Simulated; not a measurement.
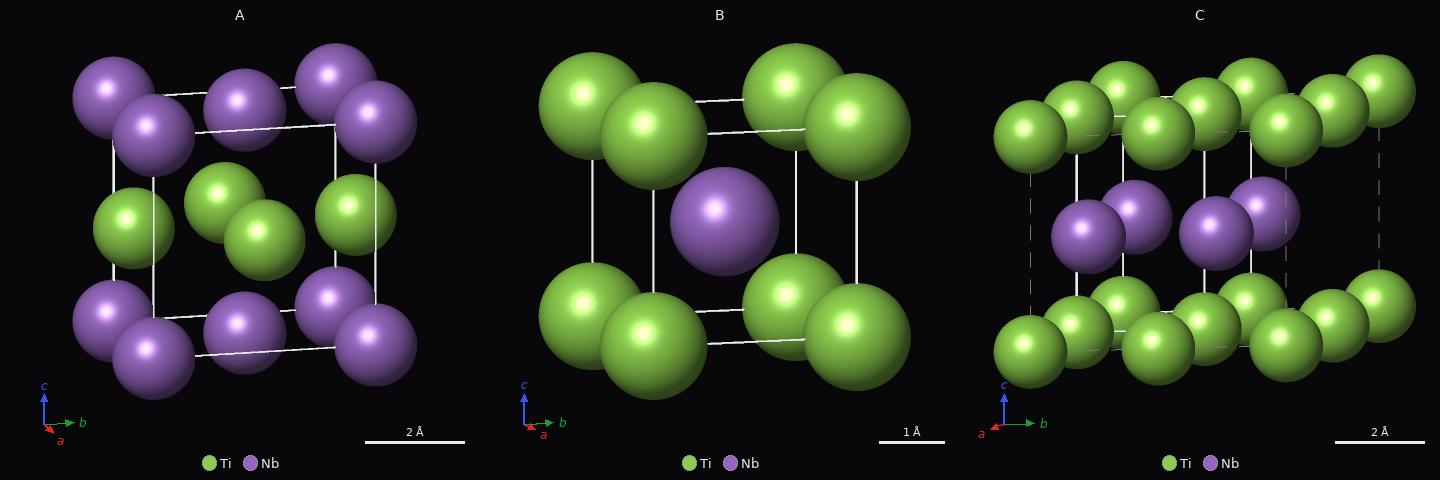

Three structures of TiNb, each relaxed to rest (conventional cells in solid outline, small ones repeated, each panel with its own scale). Method: DFT PBE, scalar-relativistic, plane waves, PAW, without spin polarisation.

Give the type and space group of each panel.

Answer. A: 4 atoms a cell on a base-centred orthorhombic lattice, Cmmm; B: caesium chloride (CsCl, B2) type, Pm-3m; C: 2 atoms a cell on a primitive hexagonal lattice, P-6m2.

Rank them by energy, lowest first.

Answer. A, then B (+44 meV/atom) and C (+112 meV/atom), energies at zero smearing.

Collect the results in a table.

Answer.
| panel | structure | E − E(lowest) (meV/atom) | volume (Å³/atom) | gap (eV) |
| --- | --- | --- | --- | --- |
| A | Cmmm | 0 | 17.6 | metal |
| B | Pm-3m | 44 | 17.4 | metal |
| C | P-6m2 | 112 | 18.0 | metal |

Some of these may be structure types tried for this composition rather than known phases, and the most stable form need not be among them. Gaps are taken on the k-mesh, the band path or extra points of each run.

Wall times: PBE single point (8 atoms), 8.8 s on 2 threads of Arm Neoverse V2; PBE cell relaxation (2 runs, 2 atoms), 51 s to 3.3 min each on one thread of Intel Xeon Platinum 8259CL (Skylake/Cascade Lake). Each time covers all that its run computed. The hosts were shared, and the program was a development build.
